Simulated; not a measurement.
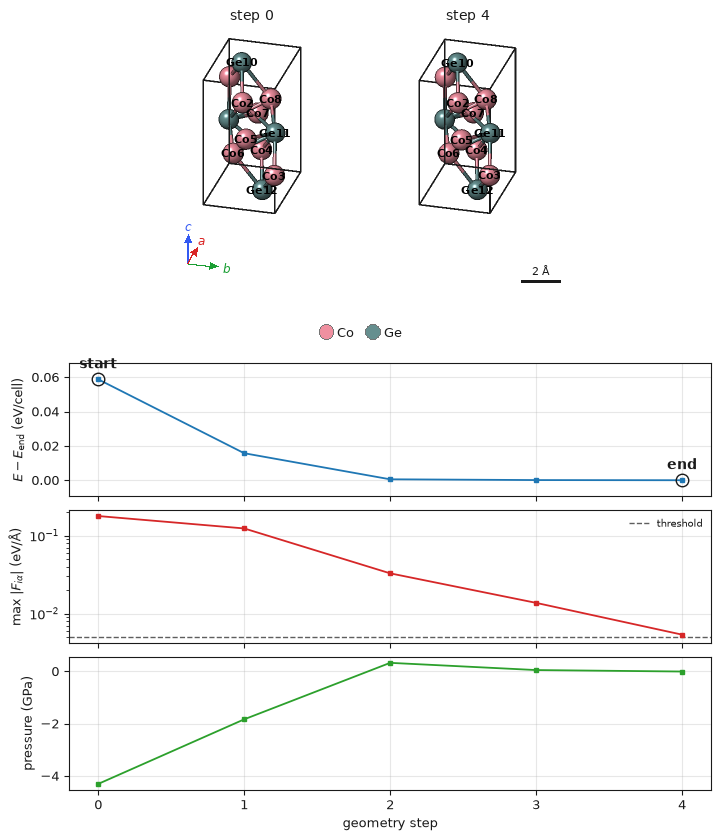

First and last geometry of a relaxation of crystalline Co2Ge (set up in Pnma), with the history of the run. Style: ball-and-stick. Shown: the cell of the calculation, from a free direction.

These are results of DFT PBEsol, scalar-relativistic, plane waves, PAW, not measurements. Set-up: plane-wave cutoff 420 eV; k-point mesh 8 × 10 × 6; occupations gaussian; smearing width 0.1 eV; collinear spin; cell and atoms relaxed; force threshold 0.005 eV/Å; at most 80 steps.

**Read the history and describe the run.**

The run was cut off at its time limit before it had confirmed the relaxation, so the last structure need not be the relaxed one. The largest moves relative to the cell, 0.019 Å, are those of Co atoms. By element the largest moves are Co 0.019 Å, Ge 0.013 Å. The volume changes by −2.2 %, with a 4.988 → 4.950 Å (−0.8 %), b 3.816 → 3.768 Å (−1.3 %), c 7.144 → 7.130 Å (−0.2 %). Some distances before and after: Co–Ge 2.409 → 2.376 Å, Co–Ge 2.658 → 2.628 Å, Co–Ge 2.490 → 2.464 Å, Co–Ge 2.380 → 2.357 Å. The space group stays Pnma (No. 62). The energy falls by 58.8 meV per cell of the calculation in 4 geometry steps. The largest force component goes from 0.18 to 0.0054 eV/Å. The pressure goes from −4.30 to −0.01 GPa. The run took 26 min on 2 threads of Arm Neoverse V2, on a shared host, peak memory 2.7 GiB.

| step | E − E(0), meV/atom | largest force component, eV/Å | pressure, GPa | volume, Å³/atom |
| --- | --- | --- | --- | --- |
| 0 | 0.00 | 0.1785 | -4.30 | 11.334 |
| 1 | -3.59 | 0.1238 | -1.84 | 11.188 |
| 2 | -4.85 | 0.0329 | 0.32 | 11.067 |
| 3 | -4.89 | 0.0137 | 0.05 | 11.079 |
| 4 | -4.90 | 0.0054 | -0.01 | 11.081 |
